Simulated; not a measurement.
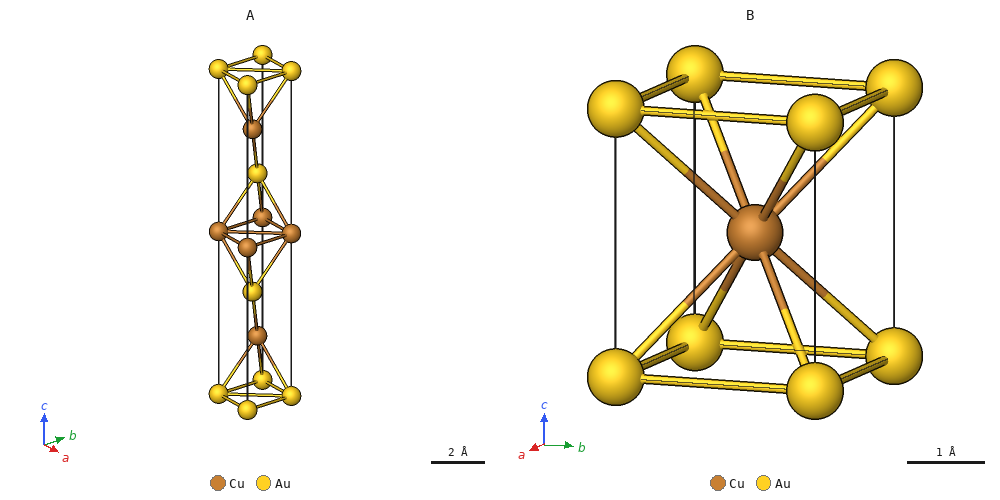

Two structures of CuAu, each relaxed (cell and atoms) at zero pressure; conventional cells in solid outline, small ones repeated, each panel with its own scale. Alike in all runs: unnamed code; functional LDA; potentials built-in PAW; cutoff 420 eV; occupations fermi-dirac, width 0.05 eV; no spin polarisation; no spin-orbit coupling.

### Give the type and space group of each panel.

A: 6 atoms a cell on a rhombohedral (trigonal R) lattice, R-3m; B: CuAu (L1₀) type, P4/mmm.

### Rank them by energy, lowest first.

B, then A (+102 meV/atom), static energies at zero smearing.

### Collect the results in a table.

| panel | space group | E − E(lowest) (meV/atom) | volume (Å³/atom) |
| --- | --- | --- | --- |
| B | P4/mmm | 0 | 13.8 |
| A | R-3m | 102 | 14.0 |

The starts are database entries or structure types tried for this composition, and the most stable form need not be among them.

Caveat: the plane-wave basis is chosen anew once the cell has moved, so the energies of steps on either side of that aren't comparable; spin-orbit coupling is left out, which matters for Au, if less for volumes and forces than for levels.

Timing: of two timed runs behind this (LDA cell relaxation; inputs of 2 atoms), the shorter took 5.3 s of wall time and the longer 23 s, on 2 threads of Arm Neoverse V1. Launch command: `dft run input.yaml --threads 2 --pin off --max-ram 5632MiB --backend cpu --events-out ev --progress --plain --runs-dir out`. The hosts were shared, so the times are rough. The program was a development build.
